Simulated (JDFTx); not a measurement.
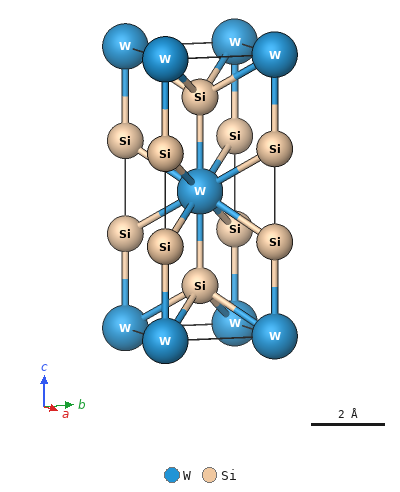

**Figure 1.** The structure as given in the input (ball-and-stick view of the cell 2 times as large as that of the calculation, set on its symmetry axes, seen slightly off an axis). An atom can appear more than once, as a periodic image.

Geometry relaxation, with input and output: WSi₂ (part 1 of 2)

System: WSi₂ (I4/mmm, 3 atoms in the cell).
Method: Kohn-Sham DFT of a periodic cell, LDA, PseudoDojo-SR-LDA-0.4.1-standard, no spin polarisation (JDFTx 1.7.0 (patched build)).

The structure derives from an entry of the Crystallography Open Database.

**What the program printed**
```
*************** JDFTx 1.7.0 (patched build) ***************

Input parsed successfully to the following command list (including defaults):
[... the input with its defaults ...]

---------- Setting up symmetries ----------

Non-trivial transmission matrix:
[   1   0   0  ]
[   0   1   0  ]
[   1   1   1  ]
with reduced lattice vectors:
[      0.000000      6.073202      3.036601  ]
[      6.073202      0.000000      3.036601  ]
[      0.000000      0.000000     -7.398183  ]

Found 16 point-group symmetries of the bravais lattice
Found 16 space-group symmetries with basis
Applied RMS atom displacement 0 bohrs to make symmetries exact.

---------- Initializing the Grid ----------
R =
[      -3.0366       3.0366       3.0366  ]
[       3.0366      -3.0366       3.0366  ]
[      7.39818      7.39818     -7.39818  ]
unit cell volume = 272.873
G =
[ -3.2612e-18    1.03458   0.424644  ]
[    1.03458 -3.2612e-18   0.424644  ]
[    1.03458    1.03458 1.42395e-17  ]
Minimum fftbox size, Smin = [  68  68  68  ]
Chosen fftbox size, S = [  70  70  70  ]

---------- Initializing tighter grid for wavefunction operations ----------
R =
[      -3.0366       3.0366       3.0366  ]
[       3.0366      -3.0366       3.0366  ]
[      7.39818      7.39818     -7.39818  ]
unit cell volume = 272.873
G =
[ -3.2612e-18    1.03458   0.424644  ]
[    1.03458 -3.2612e-18   0.424644  ]
[    1.03458    1.03458 1.42395e-17  ]
Minimum fftbox size, Smin = [  48  48  48  ]
Chosen fftbox size, S = [  48  48  48  ]

---------- Exchange Correlation functional ----------
Initalized Slater LDA exchange.
Initalized Perdew-Wang LDA correlation.

---------- Setting up pseudopotentials ----------
Width of ionic core gaussian charges (only for fluid interactions / plotting) set to 0

Reading pseudopotential file 'pseudo/W.upf':
  'W' pseudopotential, 'SLA  PW   NOGX NOGC' functional
  Generated using ONCVPSP code by D. R. Hamann
  14 valence electrons, 4 orbitals, 8 projectors, 1001 radial grid points, with lMax = 3
    5S    l: 0   occupation:  2.0   eigenvalue: -2.914152
    5P    l: 1   occupation:  6.0   eigenvalue: -1.594402
    5D    l: 2   occupation:  4.0   eigenvalue: -0.171959
    6S    l: 0   occupation:  2.0   eigenvalue: -0.216937
  Core radius for overlap checks: 2.00 bohrs.

Reading pseudopotential file 'pseudo/Si.upf':
  'Si' pseudopotential, 'SLA  PW   NOGX NOGC' functional
  Generated using ONCVPSP code by D. R. Hamann
  4 valence electrons, 2 orbitals, 6 projectors, 1001 radial grid points, with lMax = 2
    3S    l: 0   occupation:  2.0   eigenvalue: -0.399800
    3P    l: 1   occupation:  2.0   eigenvalue: -0.152981
  Core radius for overlap checks: 1.86 bohrs.

Initialized 2 species with 3 total atoms.

Folded 1 k-points by 8x8x8 to 512 k-points.

---------- Setting up k-points, bands, fillings ----------
Reduced to 59 k-points under symmetry.
Computing the number of bands and number of electrons
Calculating initial fillings.
nElectrons:  22.000000   nBands: 17   nStates: 59

----- Setting up reduced wavefunction bases (one per k-point) -----
average nbasis = 2699.111 , ideal nbasis = 2698.712

---------- Setting up ewald sum ----------
Optimum gaussian width for ewald sums = 2.202084 bohr.
Real space sum over 1573 unit cells with max indices [  5  5  6  ]
Reciprocal space sum over 3375 terms with max indices [  7  7  7  ]

---------- Allocating electronic variables ----------
Initializing wave functions:  linear combination of atomic orbitals
W pseudo-atom occupations:   s ( 2 2 )  p ( 6 )  d ( 4 )
Si pseudo-atom occupations:   s ( 2 )  p ( 2 )
	FillingsUpdate:  mu: +0.662347365  nElectrons: 22.000000
LCAOMinimize: Iter:   0  F: -77.1349404743800875  |grad|_K:  1.788e-03  alpha:  1.000e+00
	FillingsUpdate:  mu: +0.636648771  nElectrons: 22.000000
LCAOMinimize: Iter:   1  F: -77.1441573581933966  |grad|_K:  9.014e-05  alpha:  2.770e-01  linmin:  1.088e-01  cgtest: -2.818e-01
	FillingsUpdate:  mu: +0.636493441  nElectrons: 22.000000
[... 5 lines of inner loops ...]
LCAOMinimize: Iter:   4  F: -77.1442173191372120  |grad|_K:  6.962e-07  alpha:  8.099e-01  linmin: -1.301e-05  cgtest: -3.241e-03
	FillingsUpdate:  mu: +0.636963989  nElectrons: 22.000000
LCAOMinimize: Iter:   5  F: -77.1442173232869806  |grad|_K:  5.811e-08  alpha:  8.039e-01  linmin: -2.143e-04  cgtest:  9.969e-04
LCAOMinimize: Converged (|Delta F|<1.000000e-06 for 2 iters).

--------- Lattice Minimization ---------

-------- Electronic minimization -----------
Will mix electronic density at each iteration.
	FillingsUpdate:  mu: +0.636963989  nElectrons: 22.000000
	FillingsUpdate:  mu: +0.612748224  nElectrons: 22.000000
SCF: Cycle:  0   F: -77.291126516599718   dF: -1.469e-01   |Residual|: 9.970e-02   |deigs|: 3.223e-02
	FillingsUpdate:  mu: +0.600530711  nElectrons: 22.000000
SCF: Cycle:  1   F: -77.303822232694699   dF: -1.270e-02   |Residual|: 3.831e-02   |deigs|: 2.093e-02
	FillingsUpdate:  mu: +0.600617631  nElectrons: 22.000000
SCF: Cycle:  2   F: -77.304698199405891   dF: -8.760e-04   |Residual|: 1.707e-02   |deigs|: 1.955e-03
	FillingsUpdate:  mu: +0.599813959  nElectrons: 22.000000
SCF: Cycle:  3   F: -77.304789613951499   dF: -9.141e-05   |Residual|: 2.659e-03   |deigs|: 1.864e-03
	FillingsUpdate:  mu: +0.599807478  nElectrons: 22.000000
SCF: Cycle:  4   F: -77.304793373291346   dF: -3.759e-06   |Residual|: 3.412e-04   |deigs|: 4.198e-04
	FillingsUpdate:  mu: +0.599798466  nElectrons: 22.000000
SCF: Cycle:  5   F: -77.304793921782007   dF: -5.485e-07   |Residual|: 1.262e-04   |deigs|: 1.832e-04
	FillingsUpdate:  mu: +0.599803571  nElectrons: 22.000000
SCF: Cycle:  6   F: -77.304794124210503   dF: -2.024e-07   |Residual|: 2.904e-05   |deigs|: 2.373e-04
	FillingsUpdate:  mu: +0.599803166  nElectrons: 22.000000
SCF: Cycle:  7   F: -77.304794174287807   dF: -5.008e-08   |Residual|: 1.778e-05   |deigs|: 2.169e-04
	FillingsUpdate:  mu: +0.599804296  nElectrons: 22.000000
SCF: Cycle:  8   F: -77.304794194247293   dF: -1.996e-08   |Residual|: 1.096e-05   |deigs|: 3.186e-04
	FillingsUpdate:  mu: +0.599805179  nElectrons: 22.000000
SCF: Cycle:  9   F: -77.304794199346532   dF: -5.099e-09   |Residual|: 7.322e-06   |deigs|: 5.320e-04
	FillingsUpdate:  mu: +0.599804322  nElectrons: 22.000000
SCF: Cycle: 10   F: -77.304794201907313   dF: -2.561e-09   |Residual|: 5.401e-06   |deigs|: 3.457e-04
	FillingsUpdate:  mu: +0.599804330  nElectrons: 22.000000
SCF: Cycle: 11   F: -77.304794202512298   dF: -6.050e-10   |Residual|: 6.968e-06   |deigs|: 1.004e-04
	FillingsUpdate:  mu: +0.599804521  nElectrons: 22.000000
SCF: Cycle: 12   F: -77.304794202846381   dF: -3.341e-10   |Residual|: 4.443e-06   |deigs|: 5.597e-05
SCF: Converged (|Delta E|<1.000000e-09 for 2 iters).

Setting wave functions to eigenvectors of Hamiltonian
# Lattice vectors:
R =
[      -3.0366       3.0366       3.0366  ]
[       3.0366      -3.0366       3.0366  ]
[      7.39818      7.39818     -7.39818  ]
unit cell volume = 272.873

# Strain tensor in Cartesian coordinates:
[            0            0            0  ]
[            0            0            0  ]
[            0            0            0  ]

# Stress tensor in Cartesian coordinates [Eh/a0^3]:
[  0.000205539            0            0  ]
[            0  0.000205539            0  ]
[            0            0  0.000228351  ]

# Ionic positions in lattice coordinates:
ion W   0.000000000000000   0.000000000000000   0.000000000000000 1
ion Si   0.665300000000000   0.665300000000000   0.000000000000000 1
ion Si   0.334700000000000   0.334700000000000   0.000000000000000 1

# Forces in Cartesian coordinates:
force W  -0.000000000000000  -0.000000000000000  -0.000000000000000 1
force Si   0.000000000000000   0.000000000000000  -0.002022984977637 1
force Si  -0.000000000000000  -0.000000000000000   0.002022984977637 1

# Energy components:
   Eewald =      -62.6385811287967655
       EH =       13.8270979614514502
     Eloc =      -53.6674128168830364
      Enl =       13.9291959533634415
      Exc =      -19.7661072698881455
 Exc_core =        7.1925479689256600
       KE =       23.8185558598172094
-------------------------------------
     Etot =      -77.3047034720101749
       TS =        0.0000907308362114
-------------------------------------
        F =      -77.3047942028463808

LatticeMinimize: Iter:   0  F: -77.304794202846381  |grad|_K:  1.581e-02

#--- Lowdin population analysis ---
# oxidation-state W +0.021
# oxidation-state Si +0.098 +0.098

-------- Electronic minimization -----------
Will mix electronic density at each iteration.
	FillingsUpdate:  mu: +0.599804521  nElectrons: 22.000000
	FillingsUpdate:  mu: +0.602696858  nElectrons: 22.000000
SCF: Cycle:  0   F: -77.305024305600995   dF: -1.580e-05   |Residual|: 5.056e-04   |deigs|: 8.061e-05
	FillingsUpdate:  mu: +0.602672369  nElectrons: 22.000000
SCF: Cycle:  1   F: -77.305024791342390   dF: -4.857e-07   |Residual|: 2.204e-04   |deigs|: 6.622e-05
	FillingsUpdate:  mu: +0.602670783  nElectrons: 22.000000
SCF: Cycle:  2   F: -77.305024902121403   dF: -1.108e-07   |Residual|: 3.533e-05   |deigs|: 3.246e-05
	FillingsUpdate:  mu: +0.602671421  nElectrons: 22.000000
SCF: Cycle:  3   F: -77.305024911118991   dF: -8.998e-09   |Residual|: 1.760e-05   |deigs|: 1.951e-05
	FillingsUpdate:  mu: +0.602671510  nElectrons: 22.000000
SCF: Cycle:  4   F: -77.305024913897427   dF: -2.778e-09   |Residual|: 3.481e-06   |deigs|: 1.677e-05
	FillingsUpdate:  mu: +0.602671431  nElectrons: 22.000000
SCF: Cycle:  5   F: -77.305024914689625   dF: -7.922e-10   |Residual|: 1.599e-06   |deigs|: 1.559e-05
	FillingsUpdate:  mu: +0.602671534  nElectrons: 22.000000
SCF: Cycle:  6   F: -77.305024914966040   dF: -2.764e-10   |Residual|: 8.498e-07   |deigs|: 2.928e-05
SCF: Converged (|Delta E|<1.000000e-09 for 2 iters).

Setting wave functions to eigenvectors of Hamiltonian
# Lattice vectors:
R =
[     -3.03255      3.03255      3.03255  ]
[      3.03255     -3.03255      3.03255  ]
[      7.38723      7.38723     -7.38723  ]
unit cell volume = 271.743

# Strain tensor in Cartesian coordinates:
[  -0.00133315            0            0  ]
[            0  -0.00133315            0  ]
[            0            0  -0.00148112  ]

# Stress tensor in Cartesian coordinates [Eh/a0^3]:
[  0.000176382            0            0  ]
[            0  0.000176382            0  ]
[            0            0  0.000192746  ]

# Ionic positions in lattice coordinates:
ion W   0.000000000000000   0.000000000000000   0.000000000000000 1
ion Si   0.665163278260493   0.665163278260493  -0.000000000000000 1
ion Si   0.334836721739507   0.334836721739507   0.000000000000000 1

# Forces in Cartesian coordinates:
force W   0.000000000000000  -0.000000000000000  -0.000000000000000 1
force Si   0.000000000000000   0.000000000000000  -0.001409757438317 1
force Si  -0.000000000000000   0.000000000000000   0.001409757438317 1

# Energy components:
   Eewald =      -62.7226905538634085
       EH =       13.8026392385503964
     Eloc =      -53.5713508132004037
      Enl =       13.9316517540174161
      Exc =      -19.7726794643960986
 Exc_core =        7.1925480761828542
       KE =       23.8349440035735398
-------------------------------------
     Etot =      -77.3049377591356972
       TS =        0.0000871558303422
-------------------------------------
        F =      -77.3050249149660402

LatticeMinimize: Iter:   1  F: -77.305024914966040  |grad|_K:  1.336e-02  alpha:  1.000e+00  linmin: -6.599e-01

#--- Lowdin population analysis ---
# oxidation-state W +0.017
# oxidation-state Si +0.100 +0.100

-------- Electronic minimization -----------
Will mix electronic density at each iteration.
	FillingsUpdate:  mu: +0.602671534  nElectrons: 22.000000
	FillingsUpdate:  mu: +0.617271760  nElectrons: 22.000000
SCF: Cycle:  0   F: -77.305579202517094   dF: -3.783e-04   |Residual|: 2.373e-03   |deigs|: 9.476e-05
	FillingsUpdate:  mu: +0.617056024  nElectrons: 22.000000
SCF: Cycle:  1   F: -77.305588433807529   dF: -9.231e-06   |Residual|: 9.628e-04   |deigs|: 4.167e-04
	FillingsUpdate:  mu: +0.617059655  nElectrons: 22.000000
SCF: Cycle:  2   F: -77.305589743369381   dF: -1.310e-06   |Residual|: 3.059e-04   |deigs|: 5.116e-05
	FillingsUpdate:  mu: +0.617060967  nElectrons: 22.000000
SCF: Cycle:  3   F: -77.305589918476343   dF: -1.751e-07   |Residual|: 7.443e-05   |deigs|: 2.335e-05
	FillingsUpdate:  mu: +0.617061497  nElectrons: 22.000000
SCF: Cycle:  4   F: -77.305589957679544   dF: -3.920e-08   |Residual|: 8.362e-06   |deigs|: 1.718e-05
	FillingsUpdate:  mu: +0.617061957  nElectrons: 22.000000
SCF: Cycle:  5   F: -77.305589971110365   dF: -1.343e-08   |Residual|: 8.138e-06   |deigs|: 1.635e-05
	FillingsUpdate:  mu: +0.617062357  nElectrons: 22.000000
SCF: Cycle:  6   F: -77.305589975554668   dF: -4.444e-09   |Residual|: 6.015e-06   |deigs|: 1.754e-05
	FillingsUpdate:  mu: +0.617062965  nElectrons: 22.000000
SCF: Cycle:  7   F: -77.305589977130751   dF: -1.576e-09   |Residual|: 2.614e-06   |deigs|: 2.933e-05
	FillingsUpdate:  mu: +0.617063030  nElectrons: 22.000000
SCF: Cycle:  8   F: -77.305589977627861   dF: -4.971e-10   |Residual|: 9.088e-07   |deigs|: 3.816e-05
	FillingsUpdate:  mu: +0.617062943  nElectrons: 22.000000
SCF: Cycle:  9   F: -77.305589977864173   dF: -2.363e-10   |Residual|: 9.680e-07   |deigs|: 2.262e-05
SCF: Converged (|Delta E|<1.000000e-09 for 2 iters).

Setting wave functions to eigenvectors of Hamiltonian
# Lattice vectors:
R =
[     -3.01239      3.01239      3.01239  ]
[      3.01239     -3.01239      3.01239  ]
[      7.33388      7.33388     -7.33388  ]
unit cell volume = 266.205

# Strain tensor in Cartesian coordinates:
[  -0.00797244            0            0  ]
[            0  -0.00797244            0  ]
[            0            0  -0.00869229  ]

# Stress tensor in Cartesian coordinates [Eh/a0^3]:
[  2.36187e-05            0            0  ]
[            0  2.36187e-05            0  ]
[            0            0  8.84597e-06  ]

# Ionic positions in lattice coordinates:
ion W   0.000000000000000   0.000000000000000   0.000000000000000 1
ion Si   0.664651331284777   0.664651331284777   0.000000000000000 1
ion Si   0.335348668715223   0.335348668715223  -0.000000000000000 1

# Forces in Cartesian coordinates:
force W   0.000000000000000  -0.000000000000000   0.000000000000000 1
force Si   0.000000000000000   0.000000000000000   0.001303075972318 1
force Si   0.000000000000000   0.000000000000000  -0.001303075972318 1

# Energy components:
   Eewald =      -63.1447687624055476
       EH =       13.6788820059778828
     Eloc =      -53.0884684378802731
      Enl =       13.9442689311353494
      Exc =      -19.8055187132851849
 Exc_core =        7.1925486349936403
       KE =       23.9175403926881884
-------------------------------------
     Etot =      -77.3055159487759340
       TS =        0.0000740290882447
-------------------------------------
        F =      -77.3055899778641731

LatticeMinimize: Iter:   2  F: -77.305589977864173  |grad|_K:  2.325e-03  alpha:  1.000e+00  linmin: -5.400e-01

#--- Lowdin population analysis ---
# oxidation-state W -0.006
# oxidation-state Si +0.112 +0.112

-------- Electronic minimization -----------
Will mix electronic density at each iteration.
	FillingsUpdate:  mu: +0.617062943  nElectrons: 22.000000
	FillingsUpdate:  mu: +0.620119527  nElectrons: 22.000000
SCF: Cycle:  0   F: -77.305572977366808   dF: -6.485e-06   |Residual|: 2.659e-03   |deigs|: 6.005e-05
	FillingsUpdate:  mu: +0.619747203  nElectrons: 22.000000
SCF: Cycle:  1   F: -77.305603205550142   dF: -3.023e-05   |Residual|: 8.228e-04   |deigs|: 5.959e-04
	FillingsUpdate:  mu: +0.619784698  nElectrons: 22.000000
SCF: Cycle:  2   F: -77.305604538959699   dF: -1.333e-06   |Residual|: 3.313e-04   |deigs|: 9.170e-05
	FillingsUpdate:  mu: +0.619793469  nElectrons: 22.000000
SCF: Cycle:  3   F: -77.305604855243615   dF: -3.163e-07   |Residual|: 5.783e-05   |deigs|: 4.201e-05
	FillingsUpdate:  mu: +0.619789635  nElectrons: 22.000000
SCF: Cycle:  4   F: -77.305604875220894   dF: -1.998e-08   |Residual|: 3.418e-05   |deigs|: 1.519e-05
	FillingsUpdate:  mu: +0.619791077  nElectrons: 22.000000
SCF: Cycle:  5   F: -77.305604881557059   dF: -6.336e-09   |Residual|: 5.890e-06   |deigs|: 1.363e-05
	FillingsUpdate:  mu: +0.619791663  nElectrons: 22.000000
SCF: Cycle:  6   F: -77.305604883507286   dF: -1.950e-09   |Residual|: 5.528e-06   |deigs|: 1.045e-05
	FillingsUpdate:  mu: +0.619791918  nElectrons: 22.000000
SCF: Cycle:  7   F: -77.305604884151279   dF: -6.440e-10   |Residual|: 2.431e-06   |deigs|: 1.011e-05
	FillingsUpdate:  mu: +0.619791937  nElectrons: 22.000000
SCF: Cycle:  8   F: -77.305604884398619   dF: -2.473e-10   |Residual|: 1.141e-06   |deigs|: 1.099e-05
SCF: Converged (|Delta E|<1.000000e-09 for 2 iters).
```

Command: `jdftx -c 1 -i Si2W.in -o Si2W.out`.
